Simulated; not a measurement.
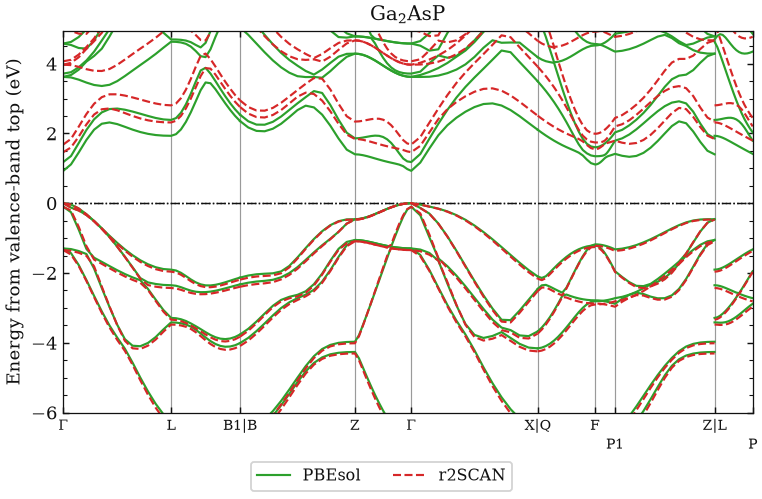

Band structures of Ga2AsP, space group R3m (No. 160), 4 atoms in the primitive cell (a = 3.930 Å, c = 19.252 Å (hexagonal axes)), by two methods on the same cell. Each is counted from its own valence-band top.

How do the methods compare?

PBEsol gives a gap of 0.93 eV along the path and r2SCAN gives a gap of 1.46 eV along the path. Over the top 3 filled bands the two differ by 0.04 eV on average.

Settings. PBEsol: built-in PAW, no spin polarisation, no spin-orbit coupling, 8×8×8 k mesh, 420 eV cutoff, Fermi-Dirac smearing of 0.05 eV. r2SCAN: built-in PAW, no spin polarisation, no spin-orbit coupling, 8×8×8 k mesh, 500 eV cutoff, Fermi-Dirac smearing of 0.05 eV.

In reduced coordinates of the cell that was run, L is (0.5, 0, 0), B1 is (0.5, 0.188, −0.188), B is (0.812, 0.5, 0.188), Z is (0.5, 0.5, 0.5), X is (0.344, 0, −0.344), Q is (0.656, 0.344, 0), F is (0.5, 0.5, 0), P1 is (0.656, 0.656, 0.188) and P is (0.812, 0.344, 0.344). Bands are joined in order of energy. Spin-orbit coupling is left out, which matters for As. The PAW data sets were made with another functional. LDA, GGA and most meta-GGA functionals understate gaps. The cell comes from a database of computed structures, and whether it is the stable form of this composition wasn't checked.

Wall times with 4 atoms in the input: PBEsol band structure, 11 s on 2 threads of AMD EPYC 9R45 (Zen 5); r2SCAN band structure, 27 s on 2 threads of Intel Xeon Platinum 8375C (Ice Lake). Launch command: `dft run input.yaml --threads 2 --pin off --max-ram 5632MiB --backend cpu --events-out ev --progress --plain --runs-dir out`. Each time covers all that its run computed. The hosts were shared, and the program was a development build.
